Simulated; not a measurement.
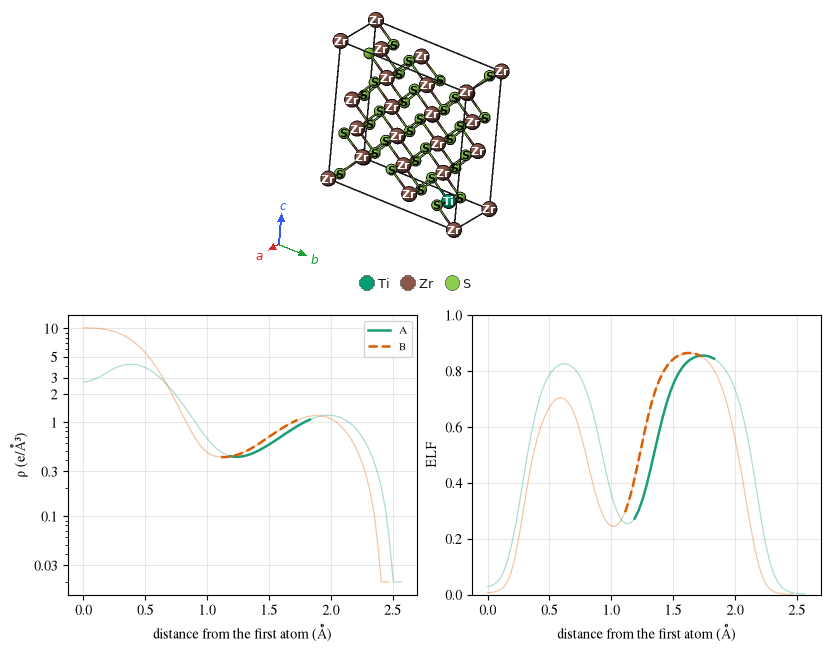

Figure 1: Zr$_{15}$TiS$_{32}$ (cell with a defect). Valence electron density and electron localisation function along straight lines between neighbouring atoms. Thin, pale parts lie inside the atomic spheres. The structure is drawn too.

The program warned that a starting moment wasn't kept; spin-polarised, but the moments vanished.

Level of theory: DFT PBE, scalar-relativistic, plane waves, PAW.

In a PAW calculation such maps are meaningful between the atoms, not at the nuclei.

Input

```
crystal:
  lattice:
    - [-7.3704166232, -6.3829680322, 6.7579086874]
    - [7.3704166232, -6.3829680322, -6.7579086874]
    - [7.3704166232, 6.3829680322, 6.7579086874]
  atoms:
    - { symbol: Ti, position: [0.75, 0.875, 0.125], spin: 2.0 }
    - { symbol: Zr, position: [0.5022288272, 0.5033727, 0.001216164] }
    - { symbol: Zr, position: [0.75, 0.1228155578, 0.3728155578] }
    - { symbol: Zr, position: [0.5022288272, 0.7510126631, 0.2488561272] }
    - { symbol: Zr, position: [0.25, 0.375, 0.125] }
    - { symbol: Zr, position: [0.75, 0.375, 0.625] }
    - { symbol: Zr, position: [-0.0022288272, -0.0010126631, 0.0011438728] }
    - { symbol: Zr, position: [0.5002917762, -0.0001677313, 0.4994206855] }
    - { symbol: Zr, position: [0.25, 0.6242709908, 0.3742709908] }
    - { symbol: Zr, position: [0.75, 0.6271844422, 0.8771844422] }
    - { symbol: Zr, position: [-0.0022288272, 0.2466273, 0.248783836] }
    - { symbol: Zr, position: [0.5002917762, 0.2508710907, 0.7504595075] }
    - { symbol: Zr, position: [0.25, 0.875, 0.625] }
    - { symbol: Zr, position: [-0.0002917762, 0.4991289093, 0.4995404925] }
    - { symbol: Zr, position: [0.25, 0.1257290092, 0.8757290092] }
    - { symbol: Zr, position: [-0.0002917762, 0.7501677313, 0.7505793145] }
    - { symbol: S, position: [0.0598073511, 0.9171251088, 0.6435310573] }
    - { symbol: S, position: [0.8095802324, 0.5415433707, 0.5180368617] }
    - { symbol: S, position: [0.0584997263, 0.1660106565, 0.8935560762] }
    - { symbol: S, position: [0.8089584573, 0.791903059, 0.7685690461] }
    - { symbol: S, position: [0.5602199338, 0.4180847002, 0.644133879] }
    - { symbol: S, position: [0.0584997263, 0.4149436501, 0.1424890699] }
    - { symbol: S, position: [0.3102355859, 0.042027667, 0.5182079189] }
    - { symbol: S, position: [0.8043026138, 0.0337543545, 0.0205482592] }
    - { symbol: S, position: [0.5662737943, 0.6764937747, 0.9015502824] }
    - { symbol: S, position: [0.0598073511, 0.6662762938, 0.3926822423] }
    - { symbol: S, position: [0.3106645098, 0.2935496922, 0.7691735539] }
    - { symbol: S, position: [0.8089584573, 0.2903894112, 0.2670553982] }
    - { symbol: S, position: [0.5662737943, 0.9147235119, 0.1397800197] }
    - { symbol: S, position: [0.3102982995, 0.5423616373, 0.0179366622] }
    - { symbol: S, position: [0.5602199338, 0.1660860549, 0.3921352336] }
    - { symbol: S, position: [0.3106645098, 0.791490956, 0.2671148176] }
    - { symbol: S, position: [0.6956973862, 0.7162456455, 0.2294517408] }
    - { symbol: S, position: [0.4415002737, 0.3350563499, 0.1075109301] }
    - { symbol: S, position: [0.6910415427, 0.958096941, 0.4814309539] }
    - { symbol: S, position: [0.4415002737, 0.5839893435, 0.3564439238] }
    - { symbol: S, position: [0.1897017005, 0.2076383627, 0.2320633378] }
    - { symbol: S, position: [0.6904197676, 0.2084566293, 0.7319631383] }
    - { symbol: S, position: [0.9337262057, 0.8352764881, 0.1102199803] }
    - { symbol: S, position: [0.4401926489, 0.8328748912, 0.6064689427] }
    - { symbol: S, position: [0.1893354902, 0.4564503078, 0.4808264461] }
    - { symbol: S, position: [0.6910415427, 0.4596105888, 0.9829446018] }
    - { symbol: S, position: [0.9337262057, 0.0735062253, 0.3484497176] }
    - { symbol: S, position: [0.4401926489, 0.0837237062, 0.8573177577] }
    - { symbol: S, position: [0.1897644141, 0.707972333, 0.7317920811] }
    - { symbol: S, position: [0.9397800662, 0.3319152998, 0.605866121] }
    - { symbol: S, position: [0.1893354902, 0.958509044, 0.9828851824] }
    - { symbol: S, position: [0.9397800662, 0.5839139451, 0.8578647664] }
  host:
    lattice:
      - [3.6852083116, 0.0, 0.0]
      - [-1.8426041558, 3.1914840161, 0.0]
      - [0.0, 0.0, 6.7579086874]
    atoms:
      - { symbol: Zr, position: [0.0, 0.0, 0.0] }
      - { symbol: S, position: [0.6666666667, 0.3333333333, 0.7856836291] }
      - { symbol: S, position: [0.3333333333, 0.6666666667, 0.2143163709] }
basis:
  ecutwfc: 420
  xc_grid: 2
kpoints:
  mp_grid: { grid: [2, 2, 2], shift: [0.5, 0.5, 0.5] }
hamiltonian:
  xc: pbe
scf:
  occupations: { method: gaussian, width: 0.01 }
output:
  forces: true
  stress: false
  eigenvalues: true
  populations: true
  charged_corrections:
    defect_position: [0.75, 0.875, 0.125]
    epsilon: [[53.0185, 0.0, 0.0], [0.0, 53.0185, 0.0], [0.0, 0.0, 3.7275]]
  write_density: true
  write_potential: true
  elf: true
  volumetric_format: npy
magnetization:
  spin_polarized: true
relax:
  adjacent_minimum: "off"
  f_tol: 0.025
  max_steps: 45
```

Launched as:

```sh
dft run input.yaml --threads 4 --pin off --max-ram 8192MiB --backend cpu --events-out ev --progress --plain --runs-dir out
```

The fields are those of the relaxed geometry.

> Which curve belongs to which contact (Ti–S and Zr–S)? The first atom named is at distance zero.

Curve A: Zr–S (2.57 Å): ρ at the midpoint is about 0.43 e/Å³; the ELF peaks at about 0.85 in the valence shell of S, 0.8 Å from its nucleus, and is about 0.40 at the midpoint. Curve B: Ti–S (2.47 Å): ρ at the midpoint is about 0.45 e/Å³; the ELF peaks at about 0.85 in the valence shell of S, 0.8 Å from its nucleus, and is about 0.50 at the midpoint.

Time and hardware: the PBE relaxation behind this (48 atoms in its input) took 1.8 min (wall time) on 4 threads of Intel Xeon Platinum 8488C (Sapphire Rapids), with a peak memory of 6.5 GiB. The machine was shared with other jobs. The program was a development build.
